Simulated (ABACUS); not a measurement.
**WSi2: single-point calculation at one volume of an equation of state (part 2 of 2)**

The same run, continued: WSi2 (3 atoms in the cell); Kohn-Sham DFT of a periodic cell, PBE, PseudoDojo NC SR 0.4.1 PBE standard, no spin polarisation (ABACUS 3.10.1); cutoff 1360.57 eV, 12×12×12 k-mesh, fermi-dirac of 0.05 eV. The structure derives from an entry of the Crystallography Open Database. It belongs to a series of runs on one base structure; here: volume scaled by 0.96.

Geometry of the input (Å; fractional positions):
```
-1.5852  1.5852  3.8620
1.5852  -1.5852  3.8620
1.5852  1.5852  -3.8620
W  0.0000  0.0000  0.0000
Si 0.6653  0.6653  0.0000
Si 0.3347  0.3347  -0.0000
```

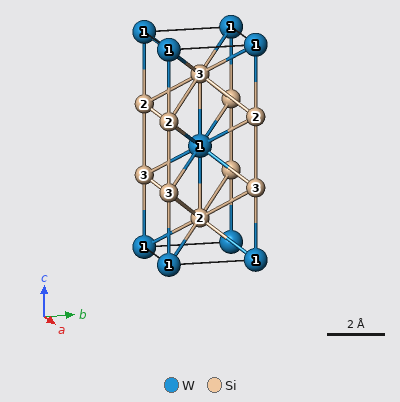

Fig. 1: The input geometry (ball-and-stick view of the cell 2 times as large as that of the calculation, set on its symmetry axes, seen slightly off an axis; atoms are numbered from 1 in the order of the input).

**Output, continued**
```
----------------------------------------------------------
 E_KohnSham     -168.6752580185      -2294.9446206718
 E_Harris       -168.8792935221      -2297.7206661147
 E_Fermi        1.2942214613         17.6087863472
----------------------------------------------------------

 LCAO ALGORITHM --------------- ION=   1  ELEC=   4--------------------------------

 Density error is 0.00169918530405
----------------------------------------------------------
     Energy           Rydberg                 eV
----------------------------------------------------------
 E_KohnSham     -168.6754240129      -2294.9468791421
 E_Harris       -168.5713678273      -2293.5311221047
 E_Fermi        1.2908252590         17.5625786452
----------------------------------------------------------

 LCAO ALGORITHM --------------- ION=   1  ELEC=   5--------------------------------

 Density error is 0.000225323425843
----------------------------------------------------------
     Energy           Rydberg                 eV
----------------------------------------------------------
 E_KohnSham     -168.6754553620      -2294.9473056674
 E_Harris       -168.6852222979      -2295.0801916477
 E_Fermi        1.2921760407         17.5809569729
----------------------------------------------------------

 LCAO ALGORITHM --------------- ION=   1  ELEC=   6--------------------------------

 Density error is 1.60243283398e-05
----------------------------------------------------------
     Energy           Rydberg                 eV
----------------------------------------------------------
 E_KohnSham     -168.6754556357      -2294.9473093914
 E_Harris       -168.6753504090      -2294.9458777088
 E_Fermi        1.2920668252         17.5794710198
----------------------------------------------------------

 LCAO ALGORITHM --------------- ION=   1  ELEC=   7--------------------------------

 Density error is 1.92937557057e-06
----------------------------------------------------------
     Energy           Rydberg                 eV
----------------------------------------------------------
 E_KohnSham     -168.6754556359      -2294.9473093940
 E_Harris       -168.6755141357      -2294.9481053245
 E_Fermi        1.2920693362         17.5795051828
----------------------------------------------------------

 LCAO ALGORITHM --------------- ION=   1  ELEC=   8--------------------------------

 Density error is 1.10650727854e-07
----------------------------------------------------------
     Energy           Rydberg                 eV
----------------------------------------------------------
 E_KohnSham     -168.6754556358      -2294.9473093935
 E_Harris       -168.6754602582      -2294.9473722845
 E_Fermi        1.2920688387         17.5794984145
----------------------------------------------------------

 LCAO ALGORITHM --------------- ION=   1  ELEC=   9--------------------------------

 Density error is 1.98634066711e-08
----------------------------------------------------------
     Energy           Rydberg                 eV
----------------------------------------------------------
 E_KohnSham     -168.6754556357      -2294.9473093923
 E_KS(sigma->0) -168.6753848731      -2294.9463466168
 E_Harris       -168.6754548140      -2294.9472982118
 E_band         -4.7716595725        -64.9217591023
 E_one_elec     -28.8875544876       -393.0353423172
 E_Hartree      27.0398836084        367.8964903317
 E_xc           -39.8341421820       -541.9713086173
 E_Ewald        -126.9935010492      -1727.8352232386
 E_entropy(-TS) -0.0001415253        -0.0019255509
 E_descf        0.0000000000         0.0000000000
 E_exx          0.0000000000         0.0000000000
 E_Fermi        1.2920687717         17.5794975025
----------------------------------------------------------

 charge density convergence is achieved
 final etot is -2294.9473094 eV
 EFERMI = 17.579497503 eV

 STATE ENERGY(eV) AND OCCUPATIONS    NSPIN == 1
 1/163 kpoint (Cartesian) = 0.0000 0.0000 0.0000 (1129 pws)
       1       -56.2496     0.00115741
       2       -20.5366     0.00115741
       3       -20.5062     0.00115741
       4       -20.5062     0.00115741
       5        3.12260     0.00115741
       6        10.3907     0.00115741
       7        13.8381     0.00115741
       8        14.0452     0.00115741
       9        14.5980     0.00115741
      10        14.5980     0.00115741
      11        18.1876    6.04440e-09
      12        20.4008    3.61355e-28
      13        20.5455    1.99849e-29
      14        20.7368    4.36002e-31
      15        20.7368    4.36002e-31

 2/163 kpoint (Cartesian) = 0.026285 0.0000 -0.010789 (1124 pws)
       1       -56.2490     0.00925926
       2       -20.5353     0.00925926
       3       -20.5236     0.00925926
       4       -20.5045     0.00925926
       5        3.25453     0.00925926
       6        10.4123     0.00925926
       7        13.3577     0.00925926
       8        14.0504     0.00925926
       9        14.6894     0.00925926
      10        14.8103     0.00925926
      11        17.6524     0.00174906
      12        20.1039    1.09636e-24
      13        20.3594    6.61688e-27
      14        20.8340    4.99026e-31
      15        21.3551    1.48548e-35

 3/163 kpoint (Cartesian) = 0.052570 0.0000 -0.021578 (1123 pws)
       1       -56.2473     0.00925926
       2       -20.5712     0.00925926
       3       -20.5316     0.00925926
       4       -20.5001     0.00925926
       5        3.65220     0.00925926
       6        10.4217     0.00925926
       7        12.5522     0.00925926
       8        13.9629     0.00925926
       9        14.9477     0.00925926
      10        15.0000     0.00925926
      11        16.7608     0.00925926
      12        19.2511    2.79932e-17
      13        19.9818    1.25999e-23
      14        21.8081    1.72742e-39
      15        22.1776    1.06741e-42

 4/163 kpoint (Cartesian) = 0.078855 0.0000 -0.032366 (1121 pws)
       1       -56.2449     0.00925926
       2       -20.6354     0.00925926
       3       -20.5267     0.00925926
       4       -20.4941     0.00925926
       5        4.29997     0.00925926
       6        10.1957     0.00925926
       7        11.9316     0.00925926
       8        13.5780     0.00925926
       9        15.0436     0.00925926
      10        15.2451     0.00925926
      11        16.0956     0.00925926
      12        18.9203    2.09008e-14
      13        19.9241    3.99662e-23
      14        22.1267    2.95123e-42
      15        22.4222    8.00741e-45

 5/163 kpoint (Cartesian) = 0.10514 0.0000 -0.043155 (1121 pws)
       1       -56.2426     0.00925926
       2       -20.6989     0.00925926
       3       -20.5217     0.00925926
       4       -20.4882     0.00925926
       5        5.16261     0.00925926
       6        9.49216     0.00925926
       7        11.7383     0.00925926
       8        12.9941     0.00925926
       9        14.9323     0.00925926
      10        15.0547     0.00925926
      11        16.2503     0.00925926
      12        19.2785    1.61942e-17
      13        20.3218    1.40316e-26
      14        21.5277    4.71357e-37
      15        22.4818    2.42826e-45

 6/163 kpoint (Cartesian) = 0.13143 0.0000 -0.053944 (1121 pws)
       1       -56.2409     0.00925926
       2       -20.7450     0.00925926
       3       -20.5180     0.00925926
       4       -20.4839     0.00925926
       5        6.18938     0.00925926
       6        8.47885     0.00925926
       7        11.6741     0.00925926
       8        12.6167     0.00925926
       9        14.7323     0.00925926
      10        14.7439     0.00925926
      11        16.7846     0.00925926
      12        20.0026    8.31194e-24
      13        20.7887    1.23640e-30
      14        21.0694    4.50090e-33
      15        22.4402    5.58839e-45

[... levels at 157 further k points ...]

 correction force for each atom along direction 1 is -2.36616e-14
 correction force for each atom along direction 2 is -1.48573e-13
 correction force for each atom along direction 3 is -2.02205e-14
------------------------------------------------------------------------------------------
 TOTAL-FORCE (eV/Angstrom)
------------------------------------------------------------------------------------------
                        W1         0.0000000000         0.0000000000         0.0000000000
                       Si1         0.0000000000         0.0000000000         0.2210164276
                       Si2         0.0000000000         0.0000000000        -0.2210164276
------------------------------------------------------------------------------------------

----------------------------------------------------------------
 TOTAL-STRESS (KBAR)
----------------------------------------------------------------
       142.5238825286         0.0000000000        -0.0000000000
         0.0000000000       142.5238825286         0.0000000000
         0.0000000000         0.0000000000       160.4068670630
----------------------------------------------------------------
 TOTAL-PRESSURE: 148.484877 KBAR

 --------------------------------------------
 !FINAL_ETOT_IS -2294.9473093922620137 eV
 --------------------------------------------
```

**Standard output**
```
ABACUS v3.10.1

               Atomic-orbital Based Ab-initio Computation at UStc

%%%%%%%%%%%%%%%%%%%%%%%%%%%%%%%%%%%%%%%%%%%%%%%%%%%%%%%%%%%%%%%%%%%%%%%%%%%%%%%%%%%%%%%%%%%%%%%%%%%%%%%%%
 Warning: the number of valence electrons in pseudopotential > 6 for W: [Xe] 4f14 5d4 6s2
 Pseudopotentials with additional electrons can yield (more) accurate outcomes, but may be less efficient.
 If you're confident that your chosen pseudopotential is appropriate, you can safely ignore this warning.
%%%%%%%%%%%%%%%%%%%%%%%%%%%%%%%%%%%%%%%%%%%%%%%%%%%%%%%%%%%%%%%%%%%%%%%%%%%%%%%%%%%%%%%%%%%%%%%%%%%%%%%%%

 UNIFORM GRID DIM        : 54 * 54 * 54
 UNIFORM GRID DIM(BIG)   : 27 * 27 * 27
 ---------------------------------------------------------
 Self-consistent calculations for electrons
 ---------------------------------------------------------
 SPIN    KPOINTS         PROCESSORS  THREADS     NBASE
 1       163             4           4           52
 ---------------------------------------------------------
 Use Systematically Improvable Atomic bases
 ---------------------------------------------------------
 ELEMENT ORBITALS        NBASE       NATOM       XC
 W       3s2p2d1f-7au    26          1
 Si      2s2p1d-7au      13          2
 ---------------------------------------------------------
 Initial plane wave basis and FFT box
 ---------------------------------------------------------
 -------------------------------------------
 SELF-CONSISTENT :
 -------------------------------------------
 START CHARGE      : atomic
 ITER       ETOT/eV          EDIFF/eV         DRHO
 GE1     -2.29493463e+03   0.00000000e+00   5.7832e-02
 GE2     -2.29494423e+03  -9.59738465e-03   1.7153e-02
 GE3     -2.29494462e+03  -3.89826025e-04   4.4250e-03
 GE4     -2.29494688e+03  -2.25847037e-03   1.6992e-03
 GE5     -2.29494731e+03  -4.26525217e-04   2.2532e-04
 GE6     -2.29494731e+03  -3.72407999e-06   1.6024e-05
 GE7     -2.29494731e+03  -2.59435148e-09   1.9294e-06
 GE8     -2.29494731e+03   5.69604968e-10   1.1065e-07
 GE9     -2.29494731e+03   1.20185488e-09   1.9863e-08
----------------------------------------------------------------
 TOTAL-STRESS (KBAR)
----------------------------------------------------------------
       142.5238825286         0.0000000000        -0.0000000000
         0.0000000000       142.5238825286         0.0000000000
         0.0000000000         0.0000000000       160.4068670630
----------------------------------------------------------------
 TOTAL-PRESSURE: 148.484877 KBAR
```

**File mulliken.txt**
```
 0
CALCULATE THE MULLIkEN ANALYSIS FOR EACH ATOM
 Total charge:	22
Decomposed Mulliken populations
0                              Zeta of W              Spin 1
s                                      0              1.9977
s                                      1              0.7074
s                                      2             -0.0186
SUM OVER M+Zeta                                       2.6865

pz                                     0              2.0023
px                                     0              2.0015
py                                     0              2.0018
SUM OVER M                                            6.0056
pz                                     1              0.2031
px                                     1              0.2302
py                                     1              0.0978
SUM OVER M                                            0.5311
SUM OVER M+Zeta                                       6.5367

dz^2                                   0              0.7977
dxz                                    0              0.9689
dyz                                    0              1.0230
dx^2-y^2                               0              0.7902
dxy                                    0              0.9329
SUM OVER M                                            4.5128
dz^2                                   1             -0.0810
dxz                                    1             -0.0623
dyz                                    1             -0.0001
dx^2-y^2                               1             -0.0111
dxy                                    1             -0.0521
SUM OVER M                                           -0.2066
SUM OVER M+Zeta                                       4.3063

fz^3                                   0              0.0367
fxz^2                                  0              0.0188
fyz^2                                  0              0.0111
fzx^2-zy^2                             0              0.0166
fxyz                                   0              0.0311
fx^3-3*xy^2                            0              0.0256
f3yx^2-y^3                             0              0.0240
SUM OVER M                                            0.1640
SUM OVER M+Zeta                                       0.1640

SUM OVER M+Zeta+L                                    13.6934

Total Charge on atom:                  W             13.6934


1                             Zeta of Si              Spin 1
s                                      0              1.4498
s                                      1              0.0224
SUM OVER M+Zeta                                       1.4722

pz                                     0              0.6334
px                                     0              0.7237
py                                     0              0.6171
SUM OVER M                                            1.9741
pz                                     1             -0.0128
px                                     1             -0.0592
py                                     1              0.0158
SUM OVER M                                           -0.0562
SUM OVER M+Zeta                                       1.9179

dz^2                                   0              0.1587
dxz                                    0              0.1731
dyz                                    0              0.1394
dx^2-y^2                               0              0.1049
dxy                                    0              0.1871
SUM OVER M                                            0.7631
SUM OVER M+Zeta                                       0.7631

SUM OVER M+Zeta+L                                     4.1533

Total Charge on atom:                 Si              4.1533


2                             Zeta of Si              Spin 1
s                                      0              1.4498
s                                      1              0.0224
SUM OVER M+Zeta                                       1.4722

pz                                     0              0.6334
px                                     0              0.7237
py                                     0              0.6171
SUM OVER M                                            1.9741
pz                                     1             -0.0128
px                                     1             -0.0592
py                                     1              0.0158
SUM OVER M                                           -0.0562
SUM OVER M+Zeta                                       1.9179

dz^2                                   0              0.1587
dxz                                    0              0.1731
dyz                                    0              0.1394
dx^2-y^2                               0              0.1049
dxy                                    0              0.1871
SUM OVER M                                            0.7631
SUM OVER M+Zeta                                       0.7631

SUM OVER M+Zeta+L                                     4.1533

Total Charge on atom:                 Si              4.1533
```

**Results in brief**

- outcome: converged
- space group (tolerance 0.01 Å): I4/mmm (139)
- electrons treated: 22
- free energy: −2294.9473 eV
- Fermi energy: 17.579 eV
- gap on the k-point mesh: none (metallic)
- pressure: 14.85 GPa
- largest force (length of the vector): 0.221 eV/Å
- hardware: 4 threads of Intel Xeon @ 2.60GHz (Ice Lake), 24 GiB of memory available, shared host

Points of doubt noted for this run: home made orbitals. Spin–orbit coupling is left out, which matters for W. The cell is under a pressure of 14.8 GPa at this level, so it is not at its equilibrium volume.
